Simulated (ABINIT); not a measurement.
## Dielectric calculation of CdSe (part 3 of 3)

CdSe (F-43m, 2 atoms in the cell); Kohn-Sham DFT of a periodic cell, PBE, PseudoDojo NC SR PBE v0.4.1 standard, no spin polarisation (ABINIT 10.8.3); cutoff 1251.72 eV, 4×4×4 k-mesh, fixed occupations. The structure derives from a Materials Project entry.

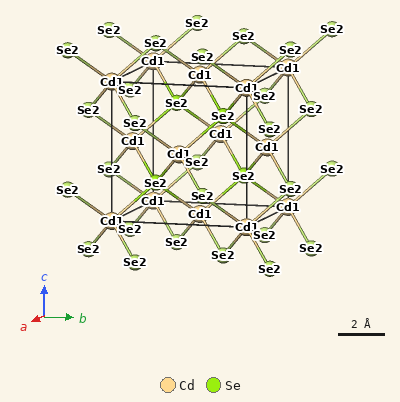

*The structure as given in the input (ball-and-stick view of the cell 4 times as large as that of the calculation, set on its symmetry axes, seen slightly off an axis; neighbours outside the cell are drawn fainter; atoms are numbered from 1 in the order of the input).*

### Output, continued
```
     iter   2DEtotal(Ha)        deltaE(Ha) residm    vres2
-ETOT  1  -54.013554484597     -5.401E+01 4.523E+00 0.000E+00
 ETOT  2  -54.360757964800     -3.472E-01 3.925E-01 0.000E+00
 ETOT  3  -54.383031077767     -2.227E-02 1.854E-01 0.000E+00
 ETOT  4  -54.386527690864     -3.497E-03 2.351E-02 0.000E+00
 ETOT  5  -54.387314457456     -7.868E-04 1.197E-02 0.000E+00
 ETOT  6  -54.387515330638     -2.009E-04 1.761E-03 0.000E+00
 ETOT  7  -54.387570003379     -5.467E-05 9.030E-04 0.000E+00
 ETOT  8  -54.387585214785     -1.521E-05 1.405E-04 0.000E+00
 ETOT  9  -54.387589542490     -4.328E-06 7.209E-05 0.000E+00
 ETOT 10  -54.387590783167     -1.241E-06 1.182E-05 0.000E+00
 ETOT 11  -54.387591143140     -3.600E-07 6.013E-06 0.000E+00
 ETOT 12  -54.387591247999     -1.049E-07 1.033E-06 0.000E+00
 ETOT 13  -54.387591278759     -3.076E-08 5.174E-07 0.000E+00
 ETOT 14  -54.387591287803     -9.044E-09 9.238E-08 0.000E+00
 ETOT 15  -54.387591290474     -2.671E-09 4.542E-08 0.000E+00
 ETOT 16  -54.387591291264     -7.899E-10 8.367E-09 0.000E+00
 ETOT 17  -54.387591291499     -2.344E-10 4.038E-09 0.000E+00
 ETOT 18  -54.387591291568     -6.958E-11 7.633E-10 0.000E+00
 ETOT 19  -54.387591291589     -2.068E-11 3.619E-10 0.000E+00
 ETOT 20  -54.387591291595     -6.139E-12 6.994E-11 0.000E+00
 ETOT 21  -54.387591291597     -1.833E-12 3.262E-11 0.000E+00
 ETOT 22  -54.387591291597     -5.187E-13 6.425E-12 0.000E+00
 ETOT 23  -54.387591291598     -1.918E-13 2.953E-12 0.000E+00
 ETOT 24  -54.387591291598     -3.553E-14 5.912E-13 0.000E+00
 ETOT 25  -54.387591291598     -2.132E-14 2.681E-13 0.000E+00
 ETOT 26  -54.387591291598     -1.421E-14 5.445E-14 0.000E+00
 ETOT 27  -54.387591291598      0.000E+00 2.440E-14 0.000E+00
 ETOT 28  -54.387591291598      0.000E+00 5.020E-15 0.000E+00
 ETOT 29  -54.387591291598      1.421E-14 2.226E-15 0.000E+00
 ETOT 30  -54.387591291598     -2.842E-14 4.630E-16 0.000E+00
 ETOT 31  -54.387591291598      2.842E-14 2.033E-16 0.000E+00
 ETOT 32  -54.387591291598      1.421E-14 4.271E-17 0.000E+00
 ETOT 33  -54.387591291598     -4.263E-14 1.860E-17 0.000E+00
 ETOT 34  -54.387591291598      2.842E-14 3.942E-18 0.000E+00
 ETOT 35  -54.387591291598      0.000E+00 1.703E-18 0.000E+00
 ETOT 36  -54.387591291598      0.000E+00 9.996E-19 0.000E+00

 At SCF step   36   max residual=  1.00E-18 < tolwfr=  1.00E-18 =>converged.
================================================================================

 ----iterations are completed or convergence reached----

 Mean square residual over all n,k,spin=   56.652E-20; max=  99.962E-20
 dfpt_looppert : ek2=    6.3328949589E+01
          f-sum rule ratio=    1.0004715451E+00
 Expectation of eigenvalue derivatives (hartree) for nkpt= 128  k points:
  (in case of degenerate eigenvalues, averaged derivative)
 kpt#   1, nband= 18, wtk=  0.00781, kpt= -0.1250 -0.2500  0.0000 (reduced coord)
   0.00000   -0.00001   -0.00000   -0.00000   -0.00001    0.00000    0.00000   -0.00000
   0.00000    0.02270    0.00937    0.01080    0.02018    0.00069    0.00305   -0.15591
  -0.09208   -0.11513
 prteigrs : prtvol=0 or 1, do not print more k-points.

 2DEtotal=   -0.5438759129E+02 Ha. Also 2DEtotal=   -0.147996175362E+04 eV
    (  non-var. 2DEtotal :   -5.4387591288E+01 Ha)
================================================================================

 ---- first-order wavefunction calculations are completed ----

 Total localisation tensor (bohr^2) in cartesian coordinates
  WARNING : still subject to testing - especially symmetries.
      direction              matrix element
   alpha     beta       real part   imaginary part
     1        1       1.0585833169   -0.0000000000
     1        2       0.5292916585   -0.0000000000
     1        3       0.5292916585   -0.0000000000
     2        1       0.5292916585   -0.0000000000
     2        2       1.0585833169   -0.0000000000
     2        3       0.5292916585   -0.0000000000
     3        1       0.5292916585   -0.0000000000
     3        2       0.5292916585   -0.0000000000
     3        3       1.0585833169   -0.0000000000

 respfn : d/dk was computed, but no 2DTE, so no DDB output.

================================================================================
== DATASET  3 ==================================================================

--- !DatasetInfo
iteration_state: {dtset: 3, }
dimensions: {natom: 2, nkpt: 128, mband: 18, nsppol: 1, nspinor: 1, nspden: 1, mpw: 5847, }
cutoff_energies: {ecut:  46.0, pawecutdg:  -1.0, }
electrons: {nelect:   3.60000000E+01, charge:   0.00000000E+00, occopt:   1.00000000E+00, tsmear:   1.00000000E-02, }
meta: {optdriver: 1, rfelfd: 3, }
...

 mkfilename : getwfk/=0, take file _WFK from output of DATASET   1.

 mkfilename : getddk/=0, take file _1WF from output of DATASET   2.

 Exchange-correlation functional for the present dataset will be:
  GGA: Perdew-Burke-Ernzerhof functional - ixc=11
  J.P.Perdew, K.Burke, M.Ernzerhof, PRL 77, 3865 (1996)

 Real(R)+Recip(G) space primitive vectors, cartesian coordinates (Bohr,Bohr^-1):
 R(1)=  0.0000000  5.8019717  5.8019717  G(1)= -0.0861776  0.0861776  0.0861776
 R(2)=  5.8019717  0.0000000  5.8019717  G(2)=  0.0861776 -0.0861776  0.0861776
 R(3)=  5.8019717  5.8019717  0.0000000  G(3)=  0.0861776  0.0861776 -0.0861776
 Unit cell volume ucvol=  3.9062210E+02 bohr^3
 Angles (23,13,12)=  6.00000000E+01  6.00000000E+01  6.00000000E+01 degrees
 setup1 : take into account q-point for computing boxcut.

 getcut: wavevector=  0.0000  0.0000  0.0000  ngfft=  54  54  54
         ecut(hartree)=     46.000   => boxcut(ratio)=   2.15629
--------------------------------------------------------------------------------

 ==>  initialize data related to q vector <==

 The list of irreducible perturbations for this q vector is:
    1)    idir= 1    ipert=   4

================================================================================

 The perturbation idir=   2  ipert=   4 is
 symmetric of a previously calculated perturbation.
 So, its SCF calculation is not needed.

 The perturbation idir=   3  ipert=   4 is
 symmetric of a previously calculated perturbation.
 So, its SCF calculation is not needed.

--------------------------------------------------------------------------------
 Perturbation wavevector (in red.coord.)   0.000000  0.000000  0.000000
 Perturbation : homogeneous electric field along direction   1
 The set of symmetries contains only one element for this perturbation.
 symkpt : not enough symmetry to change the number of k points.

--------------------------------------------------------------------------------

--------------------------------------------------------------------------------

 Initialisation of the first-order wave-functions :
  ireadwf=   0

--- !BeginCycle
iteration_state: {dtset: 3, }
solver: {iscf: 7, nstep: 80, nline: 4, wfoptalg: 0, }
tolerances: {tolvrs: 1.00E-08, }
...

     iter   2DEtotal(Ha)        deltaE(Ha) residm    vres2
-ETOT  1  -164.38580179939     -1.644E+02 8.618E+02 7.847E+04
 ETOT  2  -180.47533540506     -1.609E+01 2.613E+01 5.270E+03
 ETOT  3  -181.94547926796     -1.470E+00 1.075E+01 2.844E+02
 ETOT  4  -182.13511517326     -1.896E-01 5.694E-01 5.092E+01
 ETOT  5  -182.17607744661     -4.096E-02 6.403E-01 8.104E-01
 ETOT  6  -182.18501337123     -8.936E-03 3.793E-02 4.939E-01
 ETOT  7  -182.18763042913     -2.617E-03 5.078E-02 5.630E-02
 ETOT  8  -182.18836735237     -7.369E-04 2.977E-03 3.905E-03
 ETOT  9  -182.18858109945     -2.137E-04 4.274E-03 6.938E-04
 ETOT 10  -182.18864417749     -6.308E-05 2.516E-04 3.249E-04
 ETOT 11  -182.18866283375     -1.866E-05 3.705E-04 7.044E-05
 ETOT 12  -182.18866837905     -5.545E-06 2.211E-05 6.562E-05
 ETOT 13  -182.18867003599     -1.657E-06 3.259E-05 1.015E-05
 ETOT 14  -182.18867053087     -4.949E-07 1.985E-06 4.038E-06
 ETOT 15  -182.18867067914     -1.483E-07 2.921E-06 1.540E-07
 ETOT 16  -182.18867072348     -4.435E-08 1.803E-07 1.596E-07
 ETOT 17  -182.18867073681     -1.332E-08 2.669E-07 2.036E-07
 ETOT 18  -182.18867074084     -4.033E-09 1.637E-08 3.171E-08
 ETOT 19  -182.18867074204     -1.203E-09 2.453E-08 2.467E-08
 ETOT 20  -182.18867074239     -3.498E-10 1.483E-09 8.626E-09

 At SCF step   20       vres2   =  8.63E-09 < tolvrs=  1.00E-08 =>converged.
-open ddk wf file :runo_DS2_1WF7
-open ddk wf file :runo_DS2_1WF8
-open ddk wf file :runo_DS2_1WF9
================================================================================

 ----iterations are completed or convergence reached----

 Mean square residual over all n,k,spin=   24.733E-13; max=  14.828E-10

 2DEtotal=   -0.1821886707E+03 Ha. Also 2DEtotal=   -0.495760628921E+04 eV
    (  non-var. 2DEtotal :   -1.8218859636E+02 Ha)
================================================================================

 ---- first-order wavefunction calculations are completed ----

 ==> Compute Derivative Database <==
 The violation of the charge neutrality conditions
 by the effective charges is as follows :
    atom        electric field
 displacement     direction
       1               1       -0.016995        0.000000
       1               2        0.000000        0.000000
       1               3        0.000000        0.000000
       2               1        0.000000        0.000000
       2               2       -0.016995        0.000000
       2               3       -0.000000        0.000000
       3               1       -0.000000        0.000000
       3               2       -0.000000        0.000000
       3               3       -0.016995        0.000000

 Effective charge tensors after
 imposition of the charge neutrality (if requested by user),
 and eventual restriction to some part :
   atom    displacement
         1         1    2.280684E+00   -9.544065E-16    8.484385E-16
         1         2   -1.842585E-15    2.280684E+00   -9.167206E-16
         1         3    1.842585E-15    9.544065E-16    2.280684E+00
         2         1   -2.280684E+00    9.544065E-16   -8.484385E-16
         2         2    1.842585E-15   -2.280684E+00    9.167206E-16
         2         3   -1.842585E-15   -9.544065E-16   -2.280684E+00
 Now, the imaginary part of the dynamical matrix is zeroed

  Dielectric tensor, in cartesian coordinates,
     j1       j2             matrix element
  dir pert dir pert     real part    imaginary part

   1    4   1    4         7.6635314562        -0.0000000000

   2    4   2    4         7.6635314562        -0.0000000000

   3    4   3    4         7.6635314562        -0.0000000000

  Effective charges, in cartesian coordinates,
  (from electric field response)
   if specified in the inputs, charge neutrality has been imposed
     j1       j2             matrix element
  dir pert dir pert     real part    imaginary part

   1    1   1    4         2.2806842034         0.0000000000
   1    2   1    4        -2.2806842034         0.0000000000

   2    1   2    4         2.2806842034         0.0000000000
   2    2   2    4        -2.2806842034         0.0000000000

   3    1   3    4         2.2806842034         0.0000000000
   3    2   3    4        -2.2806842034         0.0000000000

== END DATASET(S) ==============================================================
================================================================================

 -outvars: echo values of variables after computation  --------
            acell      1.8897261259E+00  1.8897261259E+00  1.8897261259E+00 Bohr
           etotal1    -2.9661575242E+02
           etotal2    -5.4387591292E+01
           etotal3    -1.8218867074E+02
            fcart1    -1.7403427857E-29 -1.7403427857E-29  5.2210283571E-29
                       1.7403427857E-29  1.7403427857E-29 -5.2210283571E-29
            fcart3     0.0000000000E+00  0.0000000000E+00  0.0000000000E+00
                       0.0000000000E+00  0.0000000000E+00  0.0000000000E+00
            rprim      0.0000000000E+00  3.0702711986E+00  3.0702711986E+00
                       3.0702711986E+00  0.0000000000E+00  3.0702711986E+00
                       3.0702711986E+00  3.0702711986E+00  0.0000000000E+00
           strten1    -2.9339329836E-05 -2.9339329836E-05 -2.9339329836E-05
                       0.0000000000E+00  0.0000000000E+00  0.0000000000E+00
           strten3     0.0000000000E+00  0.0000000000E+00  0.0000000000E+00
                       0.0000000000E+00  0.0000000000E+00  0.0000000000E+00
           xangst      0.0000000000E+00  0.0000000000E+00  0.0000000000E+00
                       1.5351355993E+00  1.5351355993E+00  1.5351355993E+00
             xred      0.0000000000E+00  0.0000000000E+00  0.0000000000E+00
                       2.5000000000E-01  2.5000000000E-01  2.5000000000E-01
 Calculation completed.
```

### File anaddb.abo
```
.Version 10.8.3 of ANADDB
================================================================================

 -outvars_anaddb: echo values of input variables ----------------------

 Flags :
     dieflag         2
 Miscellaneous information :
         asr         2

================================================================================

 read the DDB information and perform some checks

  ==== Info on the Cryst% object ====
 Real(R)+Recip(G) space primitive vectors, cartesian coordinates (Bohr,Bohr^-1):
 R(1)=  0.0000000  5.8019717  5.8019717  G(1)= -0.0861776  0.0861776  0.0861776
 R(2)=  5.8019717  0.0000000  5.8019717  G(2)=  0.0861776 -0.0861776  0.0861776
 R(3)=  5.8019717  5.8019717  0.0000000  G(3)=  0.0861776  0.0861776 -0.0861776
 Unit cell volume ucvol=  3.9062210E+02 bohr^3
 Angles (23,13,12)=  6.00000000E+01  6.00000000E+01  6.00000000E+01 degrees
 Time-reversal symmetry is present
 Reduced atomic positions [iatom, xred, symbol]:
    1)    0.0000000  0.0000000  0.0000000  Cd
    2)    0.2500000  0.2500000  0.2500000  Se

 DDB file with 3 blocks has been read.

================================================================================

 Dielectric Tensor and Effective Charges

 anaddb : Zero the imaginary part of the Dynamical Matrix at Gamma,
   and impose the ASR on the effective charges

 The violation of the charge neutrality conditions
 by the effective charges is as follows :
    atom        electric field
 displacement     direction
       1               1       -0.016995        0.000000
       1               2       -0.000000        0.000000
       1               3       -0.000000        0.000000
       2               1       -0.000000        0.000000
       2               2       -0.016995        0.000000
       2               3        0.000000        0.000000
       3               1        0.000000        0.000000
       3               2        0.000000        0.000000
       3               3       -0.016995        0.000000

 Effective charge tensors after
 imposition of the charge neutrality (if requested by user),
 and eventual restriction to some part :
   atom    displacement
         1         1    2.280684E+00    2.031426E-17    1.932712E-17
         1         2    2.031426E-17    2.280684E+00   -2.130140E-17
         1         3   -2.031426E-17   -2.031426E-17    2.280684E+00
         2         1   -2.280684E+00   -2.031426E-17   -1.932712E-17
         2         2   -2.031426E-17   -2.280684E+00    2.130140E-17
         2         3    2.031426E-17    2.031426E-17   -2.280684E+00
 Now, the imaginary part of the dynamical matrix is zeroed

================================================================================

 anaddb : the run completed successfully.
```

The run was set up as follows.

### Input file
```
# Datasets
ndtset 3

# Pseudopotentials
pp_dirpath "./"
pseudos "Cd.upf, Se.upf"

# Structure
acell 3*1.0 Angstrom
rprim
     0.0000000000     3.0702711986     3.0702711986
     3.0702711986     0.0000000000     3.0702711986
     3.0702711986     3.0702711986     0.0000000000
ntypat 2
znucl 48 34
natom 2
typat 1 2
xred
            0.0            0.0            0.0
            1/4            1/4            1/4

# Plane-wave basis
ecut 46.0

# k points
ngkpt 4 4 4
nshiftk 4
shiftk
     0.5000000000     0.5000000000     0.5000000000
     0.5000000000     0.0000000000     0.0000000000
     0.0000000000     0.5000000000     0.0000000000
     0.0000000000     0.0000000000     0.5000000000

# Exchange and correlation
ixc 11

# Bands and occupations
nband 18
occopt 1

# SCF cycle
nstep 80
diemac 6.0

# Output
prteig 0
prtebands 0
prtwf 0
prtden 0
prtpot 0

# Dataset 1: ground state
kptopt1 1
tolvrs1 1.0e-15
prtwf1 1

# Dataset 2: derivatives of the wave functions by k
iscf2 -3
rfelfd2 2
rfdir2 1 1 1
getwfk2 1
kptopt2 2
nqpt2 1
qpt2 0.0 0.0 0.0
tolwfr2 1.0e-18
prtwf2 1

# Dataset 3: response at q = 0 to electric field
rfelfd3 3
rfdir3 1 1 1
getwfk3 1
getddk3 2
kptopt3 2
nqpt3 1
qpt3 0.0 0.0 0.0
tolvrs3 1.0e-8
```

### File mrgddb.in
```
merged_DDB
CdSe
2
runo_DS1_DDB
runo_DS3_DDB
```

### File anaddb.abi
```
ddb_filepath "merged_DDB"
output_file "anaddb.abo"
outdata_prefix "ana"
asr 2
chneut 1
dipdip 1
dieflag 2
enunit 0
```

Launch command:
```bash
mpirun --bind-to none -np 4 abinit run.abi > log 2>&1
mrgddb < mrgddb.in > mrgddb.log 2>&1
anaddb anaddb.abi > anaddb.log 2>&1
```

### Results in brief

- outcome: converged
- space group (tolerance 0.01 Å): F-43m (216)
- electrons treated: 36
- free energy: −8071.3258 eV
- Fermi energy of the self-consistent step: 3.568 eV
- pressure: 0.86 GPa
- largest force (length of the vector): under 0.001 eV/Å
- ε∞ (xx, yy, zz): 7.66, 7.66, 7.66
- Born charges (mean of the diagonal): Cd1 (2.28 e); Se2 (−2.28 e)
- hardware: 4 threads of Arm Neoverse V1, 24 GiB of memory available, shared host
- wall time: 21 min (CPU time 83 min)
- peak memory: 1.1 GiB

### Remarks

Points of doubt noted for this run: cutoff too low for stress.
